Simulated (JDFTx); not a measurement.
# Run report: N, geometry relaxation (part 3 of 4)

Continued. System: N (P2₁3, 8 atoms in the cell). Method: Kohn-Sham DFT of a periodic cell, PBEsol, PseudoDojo-SR-PBEsol-0.4.1-standard, no spin polarisation (JDFTx 1.7.0 (patched build)); cutoff 1142.88 eV, 3×3×3 k-mesh, fermi-dirac of 0.05 eV. The structure derives from a Materials Project entry.

Geometry of the input (Å; fractional positions):
```
5.8151  0.0000  0.0000
0.0000  5.8151  0.0000
0.0000  0.0000  5.8151
N  0.0459  0.4541  0.5459
N  0.4541  0.5459  0.0459
N  0.5459  0.0459  0.4541
N  0.9541  0.9541  0.9541
N  0.9361  0.5639  0.4361
N  0.5639  0.4361  0.9361
N  0.4361  0.9361  0.5639
N  0.0639  0.0639  0.0639
```

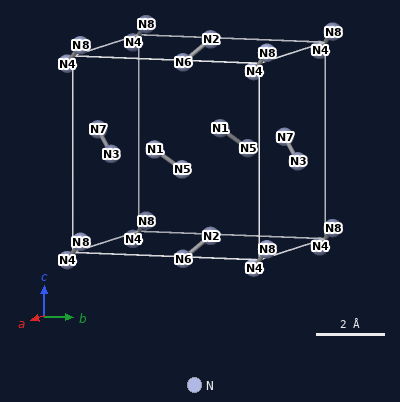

The geometry at step 3 of the log (ball-and-stick view of the cell of the calculation, seen slightly off an axis; atoms are numbered from 1 in the order of the input).

Output, continued:
```
-------- Electronic minimization -----------
Will mix electronic density at each iteration.
	FillingsUpdate:  mu: -0.100000000  nElectrons: 40.000000
	FillingsUpdate:  mu: -0.100000000  nElectrons: 40.000000
SCF: Cycle:  0   F: -79.590157287606203   dF: -2.213e-04   |Residual|: 7.202e-03   |deigs|: 7.004e-06
	FillingsUpdate:  mu: -0.100000000  nElectrons: 40.000000
SCF: Cycle:  1   F: -79.590172308056495   dF: -1.502e-05   |Residual|: 3.511e-03   |deigs|: 6.911e-04
	FillingsUpdate:  mu: -0.100000000  nElectrons: 40.000000
[... 10 further cycles ...]
SCF: Cycle: 12   F: -79.590181251140280   dF: -6.127e-10   |Residual|: 2.431e-05   |deigs|: 9.571e-07
	FillingsUpdate:  mu: -0.100000000  nElectrons: 40.000000
SCF: Cycle: 13   F: -79.590181251499288   dF: -3.590e-10   |Residual|: 9.625e-06   |deigs|: 8.871e-07
SCF: Converged (|Delta E|<1.000000e-09 for 2 iters).

Setting wave functions to eigenvectors of Hamiltonian
# Lattice vectors:
R =
[      11.4232            0            0  ]
[            0      11.4232            0  ]
[            0            0      11.4232  ]
unit cell volume = 1490.63

# Strain tensor in Cartesian coordinates:
[    0.0395215            0            0  ]
[            0    0.0395215            0  ]
[            0            0    0.0395215  ]

# Stress tensor in Cartesian coordinates [Eh/a0^3]:
[  1.03445e-06            0            0  ]
[            0  1.03445e-06            0  ]
[            0            0  1.03445e-06  ]

# Ionic positions in lattice coordinates:
ion N   0.047605739467559   0.452394260532441   0.547605739467559 1
ion N   0.452394260532441   0.547605739467559   0.047605739467559 1
ion N   0.547605739467559   0.047605739467559   0.452394260532441 1
ion N   0.952394260532441   0.952394260532441   0.952394260532441 1
ion N   0.942322421104761   0.557677578895239   0.442322421104761 1
ion N   0.557677578895239   0.442322421104761   0.942322421104761 1
ion N   0.442322421104761   0.942322421104761   0.557677578895239 1
ion N   0.057677578895239   0.057677578895239   0.057677578895239 1

# Forces in Cartesian coordinates:
force N   0.000032217263678  -0.000032217263678   0.000032217263678 1
force N  -0.000032217263678   0.000032217263678   0.000032217263677 1
force N   0.000032217263678   0.000032217263677  -0.000032217263678 1
force N  -0.000032217263678  -0.000032217263677  -0.000032217263677 1
force N   0.000015703950037  -0.000015703950036   0.000015703950036 1
force N  -0.000015703950036   0.000015703950036   0.000015703950036 1
force N   0.000015703950036   0.000015703950037  -0.000015703950037 1
force N  -0.000015703950037  -0.000015703950036  -0.000015703950036 1

# Energy components:
   Eewald =      -29.9486818241283395
       EH =       38.4782056143565185
     Eloc =     -114.8136749450342506
      Enl =       -7.0876190893227768
      Exc =      -23.3451668996880919
 Exc_core =        3.0801145146384137
       KE =       54.0466413776792223
-------------------------------------
     Etot =      -79.5901812514992884

LatticeMinimize: Iter:   6  F: -79.590181251499288  |grad|_K:  2.729e-04  alpha:  3.391e-01  linmin: -1.005e-04

#--- Lowdin population analysis ---
# oxidation-state N +0.095 +0.095 +0.095 +0.095 +0.093 +0.093 +0.093 +0.093

-------- Electronic minimization -----------
Will mix electronic density at each iteration.
	FillingsUpdate:  mu: -0.100000000  nElectrons: 40.000000
	FillingsUpdate:  mu: -0.100000000  nElectrons: 40.000000
SCF: Cycle:  0   F: -79.590181275834055   dF: +2.023e-10   |Residual|: 1.534e-05   |deigs|: 1.792e-08
	FillingsUpdate:  mu: -0.100000000  nElectrons: 40.000000
SCF: Cycle:  1   F: -79.590181277132928   dF: -1.299e-09   |Residual|: 1.143e-05   |deigs|: 6.237e-08
	FillingsUpdate:  mu: -0.100000000  nElectrons: 40.000000
SCF: Cycle:  2   F: -79.590181277204920   dF: -7.199e-11   |Residual|: 7.609e-06   |deigs|: 6.468e-07
	FillingsUpdate:  mu: -0.100000000  nElectrons: 40.000000
SCF: Cycle:  3   F: -79.590181277253805   dF: -4.889e-11   |Residual|: 1.027e-06   |deigs|: 1.050e-06
SCF: Converged (|Delta E|<1.000000e-09 for 2 iters).

Setting wave functions to eigenvectors of Hamiltonian
LatticeMinimize: 	Wolfe criterion not satisfied: alpha: 1  (E-E0)/|gdotd0|: -1.02146  gdotd/gdotd0: 1.00756 (taking cubic step)

-------- Electronic minimization -----------
Will mix electronic density at each iteration.
	FillingsUpdate:  mu: -0.100000000  nElectrons: 40.000000
	FillingsUpdate:  mu: -0.100000000  nElectrons: 40.000000
SCF: Cycle:  0   F: -79.590181325283240   dF: -5.750e-10   |Residual|: 4.219e-05   |deigs|: 2.130e-08
	FillingsUpdate:  mu: -0.100000000  nElectrons: 40.000000
SCF: Cycle:  1   F: -79.590181327928363   dF: -2.645e-09   |Residual|: 1.401e-05   |deigs|: 1.522e-06
	FillingsUpdate:  mu: -0.100000000  nElectrons: 40.000000
SCF: Cycle:  2   F: -79.590181328110560   dF: -1.822e-10   |Residual|: 7.195e-06   |deigs|: 8.984e-07
	FillingsUpdate:  mu: -0.100000000  nElectrons: 40.000000
SCF: Cycle:  3   F: -79.590181328152497   dF: -4.194e-11   |Residual|: 2.325e-06   |deigs|: 1.107e-06
SCF: Converged (|Delta E|<1.000000e-09 for 2 iters).

Setting wave functions to eigenvectors of Hamiltonian
LatticeMinimize: 	Wolfe criterion not satisfied: alpha: 3  (E-E0)/|gdotd0|: -3.04016  gdotd/gdotd0: 0.998896 (taking cubic step)

-------- Electronic minimization -----------
Will mix electronic density at each iteration.
	FillingsUpdate:  mu: -0.100000000  nElectrons: 40.000000
	FillingsUpdate:  mu: -0.100000000  nElectrons: 40.000000
SCF: Cycle:  0   F: -79.590181416793712   dF: -9.895e-10   |Residual|: 9.247e-05   |deigs|: 2.207e-08
	FillingsUpdate:  mu: -0.100000000  nElectrons: 40.000000
SCF: Cycle:  1   F: -79.590181428713763   dF: -1.192e-08   |Residual|: 3.016e-05   |deigs|: 3.413e-06
	FillingsUpdate:  mu: -0.100000000  nElectrons: 40.000000
SCF: Cycle:  2   F: -79.590181429570052   dF: -8.563e-10   |Residual|: 1.478e-05   |deigs|: 1.640e-06
	FillingsUpdate:  mu: -0.100000000  nElectrons: 40.000000
SCF: Cycle:  3   F: -79.590181429714121   dF: -1.441e-10   |Residual|: 4.528e-06   |deigs|: 2.001e-06
SCF: Converged (|Delta E|<1.000000e-09 for 2 iters).

Setting wave functions to eigenvectors of Hamiltonian
LatticeMinimize: 	Wolfe criterion not satisfied: alpha: 7  (E-E0)/|gdotd0|: -7.06822  gdotd/gdotd0: 0.989264 (taking cubic step)

-------- Electronic minimization -----------
Will mix electronic density at each iteration.
	FillingsUpdate:  mu: -0.100000000  nElectrons: 40.000000
	FillingsUpdate:  mu: -0.100000000  nElectrons: 40.000000
SCF: Cycle:  0   F: -79.590181576767634   dF: -2.417e-10   |Residual|: 1.904e-04   |deigs|: 2.169e-08
	FillingsUpdate:  mu: -0.100000000  nElectrons: 40.000000
SCF: Cycle:  1   F: -79.590181627139060   dF: -5.037e-08   |Residual|: 7.289e-05   |deigs|: 6.976e-06
	FillingsUpdate:  mu: -0.100000000  nElectrons: 40.000000
SCF: Cycle:  2   F: -79.590181631773874   dF: -4.635e-09   |Residual|: 2.754e-05   |deigs|: 3.089e-06
	FillingsUpdate:  mu: -0.100000000  nElectrons: 40.000000
SCF: Cycle:  3   F: -79.590181632145317   dF: -3.714e-10   |Residual|: 6.072e-06   |deigs|: 3.601e-06
	FillingsUpdate:  mu: -0.100000000  nElectrons: 40.000000
SCF: Cycle:  4   F: -79.590181632201535   dF: -5.622e-11   |Residual|: 3.414e-06   |deigs|: 2.405e-07
SCF: Converged (|Delta E|<1.000000e-09 for 2 iters).

Setting wave functions to eigenvectors of Hamiltonian
LatticeMinimize: 	Wolfe criterion not satisfied: alpha: 15  (E-E0)/|gdotd0|: -15.0991  gdotd/gdotd0: 0.994257 (taking cubic step)

-------- Electronic minimization -----------
Will mix electronic density at each iteration.
	FillingsUpdate:  mu: -0.100000000  nElectrons: 40.000000
	FillingsUpdate:  mu: -0.100000000  nElectrons: 40.000000
SCF: Cycle:  0   F: -79.590181837109782   dF: -1.989e-08   |Residual|: 3.619e-04   |deigs|: 2.189e-08
	FillingsUpdate:  mu: -0.100000000  nElectrons: 40.000000
SCF: Cycle:  1   F: -79.590182015953346   dF: -1.788e-07   |Residual|: 1.263e-04   |deigs|: 1.386e-05
	FillingsUpdate:  mu: -0.100000000  nElectrons: 40.000000
[... 2 further cycles ...]
SCF: Cycle:  4   F: -79.590182034153045   dF: -3.962e-10   |Residual|: 1.147e-05   |deigs|: 1.606e-06
	FillingsUpdate:  mu: -0.100000000  nElectrons: 40.000000
SCF: Cycle:  5   F: -79.590182034308754   dF: -1.557e-10   |Residual|: 4.877e-06   |deigs|: 4.013e-07
SCF: Converged (|Delta E|<1.000000e-09 for 2 iters).

Setting wave functions to eigenvectors of Hamiltonian
# Lattice vectors:
R =
[      11.4217            0            0  ]
[            0      11.4217            0  ]
[            0            0      11.4217  ]
unit cell volume = 1490.03

# Strain tensor in Cartesian coordinates:
[    0.0393821            0            0  ]
[            0    0.0393821            0  ]
[            0            0    0.0393821  ]

# Stress tensor in Cartesian coordinates [Eh/a0^3]:
[  1.01173e-06            0            0  ]
[            0  1.01173e-06            0  ]
[            0            0  1.01173e-06  ]

# Ionic positions in lattice coordinates:
ion N   0.047635050739883   0.452364949260117   0.547635050739883 1
ion N   0.452364949260117   0.547635050739883   0.047635050739883 1
ion N   0.547635050739883   0.047635050739883   0.452364949260117 1
ion N   0.952364949260117   0.952364949260117   0.952364949260117 1
ion N   0.942337135471878   0.557662864528122   0.442337135471878 1
ion N   0.557662864528122   0.442337135471878   0.942337135471878 1
ion N   0.442337135471878   0.942337135471878   0.557662864528122 1
ion N   0.057662864528122   0.057662864528122   0.057662864528122 1

# Forces in Cartesian coordinates:
force N   0.000029952706531  -0.000029952706531   0.000029952706531 1
force N  -0.000029952706530   0.000029952706531   0.000029952706530 1
force N   0.000029952706531   0.000029952706531  -0.000029952706530 1
force N  -0.000029952706531  -0.000029952706530  -0.000029952706531 1
force N   0.000012162140457  -0.000012162140457   0.000012162140457 1
force N  -0.000012162140457   0.000012162140457   0.000012162140457 1
force N   0.000012162140458   0.000012162140457  -0.000012162140457 1
force N  -0.000012162140457  -0.000012162140456  -0.000012162140457 1

# Energy components:
   Eewald =      -29.9588231380432077
       EH =       38.4702549663214839
     Eloc =     -114.7955466478916975
      Enl =       -7.0875603247663665
      Exc =      -23.3451564126178468
 Exc_core =        3.0801145132452254
       KE =       54.0465350094436587
-------------------------------------
     Etot =      -79.5901820343087536

LatticeMinimize: Iter:   7  F: -79.590182034308754  |grad|_K:  2.627e-04  alpha:  3.100e+01  linmin: -2.181e-01

#--- Lowdin population analysis ---
# oxidation-state N +0.095 +0.095 +0.095 +0.095 +0.093 +0.093 +0.093 +0.093

-------- Electronic minimization -----------
Will mix electronic density at each iteration.
	FillingsUpdate:  mu: -0.100000000  nElectrons: 40.000000
	FillingsUpdate:  mu: -0.100000000  nElectrons: 40.000000
SCF: Cycle:  0   F: -79.590130988782875   dF: -7.700e-06   |Residual|: 5.169e-03   |deigs|: 1.300e-06
	FillingsUpdate:  mu: -0.100000000  nElectrons: 40.000000
SCF: Cycle:  1   F: -79.590161438678138   dF: -3.045e-05   |Residual|: 2.027e-03   |deigs|: 2.202e-04
	FillingsUpdate:  mu: -0.100000000  nElectrons: 40.000000
[... 6 further cycles ...]
SCF: Cycle:  8   F: -79.590165094224773   dF: -8.022e-10   |Residual|: 2.901e-06   |deigs|: 1.602e-06
	FillingsUpdate:  mu: -0.100000000  nElectrons: 40.000000
SCF: Cycle:  9   F: -79.590165094624382   dF: -3.996e-10   |Residual|: 2.594e-06   |deigs|: 3.185e-07
SCF: Converged (|Delta E|<1.000000e-09 for 2 iters).

Setting wave functions to eigenvectors of Hamiltonian
LatticeMinimize: 	Wolfe criterion not satisfied: alpha: 1  (E-E0)/|gdotd0|: 1.83971  gdotd/gdotd0: -4.71493 (taking cubic step)

-------- Electronic minimization -----------
Will mix electronic density at each iteration.
	FillingsUpdate:  mu: -0.100000000  nElectrons: 40.000000
	FillingsUpdate:  mu: -0.100000000  nElectrons: 40.000000
SCF: Cycle:  0   F: -79.590159461535023   dF: -4.712e-06   |Residual|: 4.272e-03   |deigs|: 8.770e-07
	FillingsUpdate:  mu: -0.100000000  nElectrons: 40.000000
SCF: Cycle:  1   F: -79.590180331032329   dF: -2.087e-05   |Residual|: 1.683e-03   |deigs|: 1.815e-04
	FillingsUpdate:  mu: -0.100000000  nElectrons: 40.000000
[... 5 further cycles ...]
SCF: Cycle:  7   F: -79.590182872718898   dF: -7.327e-10   |Residual|: 9.130e-06   |deigs|: 1.705e-06
	FillingsUpdate:  mu: -0.100000000  nElectrons: 40.000000
SCF: Cycle:  8   F: -79.590182873170704   dF: -4.518e-10   |Residual|: 2.181e-06   |deigs|: 1.312e-06
SCF: Converged (|Delta E|<1.000000e-09 for 2 iters).

Setting wave functions to eigenvectors of Hamiltonian
# Lattice vectors:
R =
[      11.4179            0            0  ]
[            0      11.4179            0  ]
[            0            0      11.4179  ]
unit cell volume = 1488.55

# Strain tensor in Cartesian coordinates:
[    0.0390382            0            0  ]
[            0    0.0390382            0  ]
[            0            0    0.0390382  ]

# Stress tensor in Cartesian coordinates [Eh/a0^3]:
[ -4.69747e-07            0            0  ]
[            0 -4.69747e-07            0  ]
[            0            0 -4.69747e-07  ]

# Ionic positions in lattice coordinates:
ion N   0.047663622739660   0.452336377260340   0.547663622739660 1
ion N   0.452336377260340   0.547663622739660   0.047663622739660 1
ion N   0.547663622739660   0.047663622739660   0.452336377260340 1
ion N   0.952336377260340   0.952336377260340   0.952336377260340 1
ion N   0.942357527639799   0.557642472360201   0.442357527639799 1
ion N   0.557642472360201   0.442357527639799   0.942357527639799 1
ion N   0.442357527639799   0.942357527639799   0.557642472360201 1
ion N   0.057642472360201   0.057642472360201   0.057642472360201 1

# Forces in Cartesian coordinates:
force N   0.000476887466876  -0.000476887466876   0.000476887466876 1
force N  -0.000476887466876   0.000476887466876   0.000476887466876 1
force N   0.000476887466877   0.000476887466877  -0.000476887466876 1
force N  -0.000476887466876  -0.000476887466876  -0.000476887466876 1
force N  -0.000423343114990   0.000423343114990  -0.000423343114989 1
force N   0.000423343114989  -0.000423343114990  -0.000423343114990 1
force N  -0.000423343114990  -0.000423343114990   0.000423343114990 1
force N   0.000423343114990   0.000423343114990   0.000423343114990 1

# Energy components:
   Eewald =      -29.9722110292011230
       EH =       38.4602241550235533
     Eloc =     -114.7747336327315679
      Enl =       -7.0899792327171882
      Exc =      -23.3465655741514055
 Exc_core =        3.0801145203604432
       KE =       54.0529679202465729
-------------------------------------
     Etot =      -79.5901828731707042

LatticeMinimize: Iter:   8  F: -79.590182873170704  |grad|_K:  2.212e-03  alpha:  1.777e-01  linmin: -5.328e-04
LatticeMinimize: Converged (|Delta F|<1.000000e-06 for 2 iters).

#--- Lowdin population analysis ---
# oxidation-state N +0.095 +0.095 +0.095 +0.095 +0.093 +0.093 +0.093 +0.093

Dumping 'run.eigStats' ...
	eMin: -0.906585 at state 0 ( [ +0.000000 +0.000000 +0.000000 ] spin 0 )
	HOMO: -0.236443 at state 1 ( [ +0.000000 +0.000000 +0.333333 ] spin 0 )
	mu  : -0.100000
	LUMO: +0.042532 at state 0 ( [ +0.000000 +0.000000 +0.000000 ] spin 0 )
	eMax: +0.071499 at state 0 ( [ +0.000000 +0.000000 +0.000000 ] spin 0 )
	HOMO-LUMO gap: +0.278974
	Optical gap  : +0.279278 at state 0 ( [ +0.000000 +0.000000 +0.000000 ] spin 0 )
Done!
```

Trajectory as extended XYZ (Å, eV, eV/Å), 9 frames, from step=0 to step=8:
```
8
Lattice="5.8151 0.0000 0.0000 0.0000 5.8151 0.0000 0.0000 0.0000 5.8151" Properties=species:S:1:pos:R:3:forces:R:3 step=0 energy=-2165.74451
N     0.2667    2.6409    3.1742   -0.2649   0.2649  -0.2649
N     2.6409    3.1742    0.2667    0.2649  -0.2649  -0.2649
N     3.1742    0.2667    2.6409   -0.2649  -0.2649   0.2649
N     5.5484    5.5484    5.5484    0.2649   0.2649   0.2649
N     5.4435    3.2791    2.5359    0.2720  -0.2720   0.2720
N     3.2791    2.5359    5.4435   -0.2720   0.2720   0.2720
N     2.5359    5.4435    3.2791    0.2720   0.2720  -0.2720
N     0.3716    0.3716    0.3716   -0.2720  -0.2720  -0.2720
8
Lattice="5.8148 0.0000 0.0000 0.0000 5.8148 0.0000 0.0000 0.0000 5.8148" Properties=species:S:1:pos:R:3:forces:R:3 step=1 energy=-2165.74758
N     0.2657    2.6417    3.1732    0.0022  -0.0022   0.0022
N     2.6417    3.1732    0.2657   -0.0022   0.0022   0.0022
N     3.1732    0.2657    2.6417    0.0022   0.0022  -0.0022
N     5.5491    5.5491    5.5491   -0.0022  -0.0022  -0.0022
N     5.4442    3.2780    2.5368    0.0049  -0.0049   0.0049
N     3.2780    2.5368    5.4442   -0.0049   0.0049   0.0049
N     2.5368    5.4442    3.2780    0.0049   0.0049  -0.0049
N     0.3706    0.3706    0.3706   -0.0049  -0.0049  -0.0049
8
Lattice="5.8187 0.0000 0.0000 0.0000 5.8187 0.0000 0.0000 0.0000 5.8187" Properties=species:S:1:pos:R:3:forces:R:3 step=2 energy=-2165.74801
N     0.2662    2.6432    3.1755   -0.0152   0.0152  -0.0152
N     2.6432    3.1755    0.2662    0.0152  -0.0152  -0.0152
N     3.1755    0.2662    2.6432   -0.0152  -0.0152   0.0152
N     5.5525    5.5525    5.5525    0.0152   0.0152   0.0152
N     5.4483    3.2797    2.5390    0.0219  -0.0219   0.0219
N     3.2797    2.5390    5.4483   -0.0219   0.0219   0.0219
N     2.5390    5.4483    3.2797    0.0219   0.0219  -0.0219
N     0.3703    0.3703    0.3703   -0.0219  -0.0219  -0.0219
8
Lattice="5.8415 0.0000 0.0000 0.0000 5.8415 0.0000 0.0000 0.0000 5.8415" Properties=species:S:1:pos:R:3:forces:R:3 step=3 energy=-2165.75036
N     0.2684    2.6524    3.1892   -0.0494   0.0494  -0.0494
N     2.6524    3.1892    0.2684    0.0494  -0.0494  -0.0494
N     3.1892    0.2684    2.6524   -0.0494  -0.0494   0.0494
N     5.5731    5.5731    5.5731    0.0494   0.0494   0.0494
N     5.4732    3.2891    2.5524    0.0554  -0.0554   0.0554
N     3.2891    2.5524    5.4732   -0.0554   0.0554   0.0554
N     2.5524    5.4732    3.2891    0.0554   0.0554  -0.0554
N     0.3683    0.3683    0.3683   -0.0554  -0.0554  -0.0554
8
Lattice="6.0454 0.0000 0.0000 0.0000 6.0454 0.0000 0.0000 0.0000 6.0454" Properties=species:S:1:pos:R:3:forces:R:3 step=4 energy=-2165.75636
N     0.2887    2.7340    3.3114   -0.2540   0.2540  -0.2540
N     2.7340    3.3114    0.2887    0.2540  -0.2540  -0.2540
N     3.3114    0.2887    2.7340   -0.2540  -0.2540   0.2540
N     5.7567    5.7567    5.7567    0.2540   0.2540   0.2540
N     5.6958    3.3723    2.6731    0.2561  -0.2561   0.2561
N     3.3723    2.6731    5.6958   -0.2561   0.2561   0.2561
N     2.6731    5.6958    3.3723    0.2561   0.2561  -0.2561
N     0.3496    0.3496    0.3496   -0.2561  -0.2561  -0.2561
8
Lattice="6.0454 0.0000 0.0000 0.0000 6.0454 0.0000 0.0000 0.0000 6.0454" Properties=species:S:1:pos:R:3:forces:R:3 step=5 energy=-2165.75636
N     0.2887    2.7340    3.3114   -0.2540   0.2540  -0.2540
N     2.7340    3.3114    0.2887    0.2540  -0.2540  -0.2540
N     3.3114    0.2887    2.7340   -0.2540  -0.2540   0.2540
N     5.7567    5.7567    5.7567    0.2540   0.2540   0.2540
N     5.6958    3.3723    2.6731    0.2564  -0.2564   0.2564
N     3.3723    2.6731    5.6958   -0.2564   0.2564   0.2564
N     2.6731    5.6958    3.3723    0.2564   0.2564  -0.2564
N     0.3496    0.3496    0.3496   -0.2564  -0.2564  -0.2564
8
Lattice="6.0449 0.0000 0.0000 0.0000 6.0449 0.0000 0.0000 0.0000 6.0449" Properties=species:S:1:pos:R:3:forces:R:3 step=6 energy=-2165.75916
N     0.2878    2.7347    3.3102    0.0017  -0.0017   0.0017
N     2.7347    3.3102    0.2878   -0.0017   0.0017   0.0017
N     3.3102    0.2878    2.7347    0.0017   0.0017  -0.0017
N     5.7571    5.7571    5.7571   -0.0017  -0.0017  -0.0017
N     5.6962    3.3711    2.6738    0.0008  -0.0008   0.0008
N     3.3711    2.6738    5.6962   -0.0008   0.0008   0.0008
N     2.6738    5.6962    3.3711    0.0008   0.0008  -0.0008
N     0.3487    0.3487    0.3487   -0.0008  -0.0008  -0.0008
```

A run of the PBEsol cell relaxation behind this (8 atoms in its input) took 19 min on one thread of Arm Neoverse V1. The command was `jdftx -c 1 -i N.in -o N.out`. The host was shared with other jobs.
